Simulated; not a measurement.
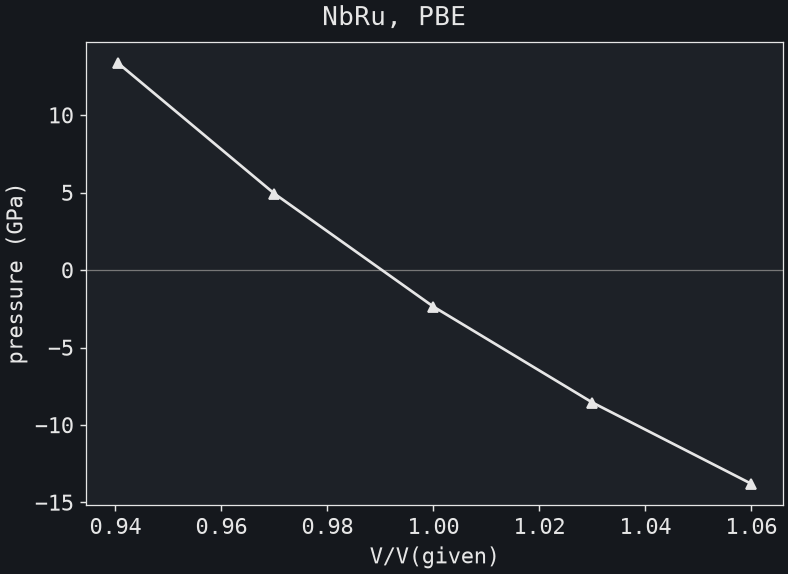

Figure. Pressure against V/V(given) for NbRu, space group Pm-3m (No. 221).

V(given) is 16.14 Å³/atom.

The pressure falls from 13.4 GPa at V/V(given) 0.941 to −13.8 GPa at 1.060, and changes sign near 0.990. The volume at zero pressure from a fit of the pressures is 16 Å³/atom. The bulk modulus from that fit is 235 GPa.

Calculation: periodic Kohn-Sham DFT of a crystal at fixed atoms, scaled to the stated factor times the given cell; pressure positive in compression. Level: PBE.

```
       setting            value
        method  frozen-core PAW
    relativity           scalar
        k mesh         11×11×11
   occupations      Fermi–Dirac
smearing width          0.03 eV
   wave cutoff           420 eV
       PAW set           soft_2
```

Cell as given: a = 3.184 Å, b = 3.184 Å, c = 3.184 Å, α = 90.00°, β = 90.00°, γ = 90.00°; 2 atoms.

Input of one of the runs behind the figure:
```
crystal:
  lattice:
    - [3.184, 0.0, 0.0]
    - [0.0, 3.184, 0.0]
    - [0.0, 0.0, 3.184]
  atoms:
    - { symbol: Nb, position: [0.0, 0.0, 0.0] }
    - { symbol: Ru, position: [0.5, 0.5, 0.5] }
kpoints:
  mp_grid: { grid: [11, 11, 11] }
  band_path:
    path:
      - [0.0, 0.0, 0.0]
      - [0.0, 0.5, 0.0]
      - [0.5, 0.5, 0.0]
      - [0.0, 0.0, 0.0]
      - [0.5, 0.5, 0.5]
      - [0.0, 0.5, 0.0]
      - [0.5, 0.5, 0.5]
      - [0.5, 0.5, 0.0]
    npoints: 8
scf:
  occupations: { method: fermi_dirac, width: 0.03 }
hamiltonian:
  xc: pbe
  pseudopotentials: { kind: paw }
output:
  forces: true
  stress: true
  eigenvalues: true
  efg: { contact_densities: true }
  populations: true
  bader: true
  dos: { projected: true, de: 0.2, e_range: [-14, 8] }
```

Run times: 5 timed runs behind this (inputs of 2 atoms) needed 2.8 to 15 s of wall time each (median 2.9 s), on one thread (processor not recorded). The program was a development build.
